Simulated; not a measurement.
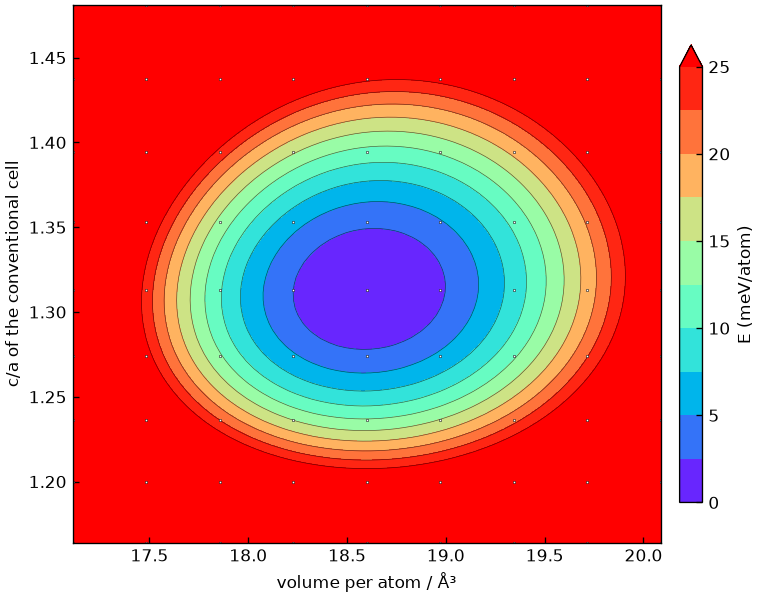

NiTe (P6_3/mmc, No. 194; 4 atoms in the cell). 
- The energy is mapped over volume and the cell's shape.
- Coordinates scanned: (1) volume per atom; (2) c/a of the conventional cell.
- Nothing is relaxed (symmetry fixes all fractional coordinates).
- The scan uses a 9 × 9 grid.
- Points are written as (first, second).
- Energies are in meV/atom, from the lowest grid point.
- The runs have no spin polarisation; a magnetic state may lie lower.
- Theory: DFT PBE, scalar-relativistic, plane waves, PAW. Settings: cutoff 520 eV, k-mesh 12×12×8 in the order of the run's cell vectors, gaussian smearing 0.15 eV, no spin polarisation.

In the figure: filled contours, dots at the grid points, one colour for all values above the top of the scale. Between grid points the surface is interpolated.

> Where is the minimum, and how stiff is the well along each coordinate?

The interpolated minimum is at volume per atom ≈ 18.599 Å³, c/a of the conventional cell ≈ 1.313. The curvatures there are about 0.14 eV/(Å³)² and 16 eV, with a cross term of about −0.1 eV/Å³ (per cell of 4 atoms). Round the minimum the two coordinates are weakly coupled (coupling −0.07 in units of the two stiffnesses).

The run behind this (4 atoms in its input) took 8.2 min (wall time) on 4 threads of Arm Neoverse V1. The command was `dft run input.yaml --threads 4 --pin off --max-ram 8192MiB --backend cpu --events-out ev --progress --plain --runs-dir out`. The host was shared, and the program was a development build.
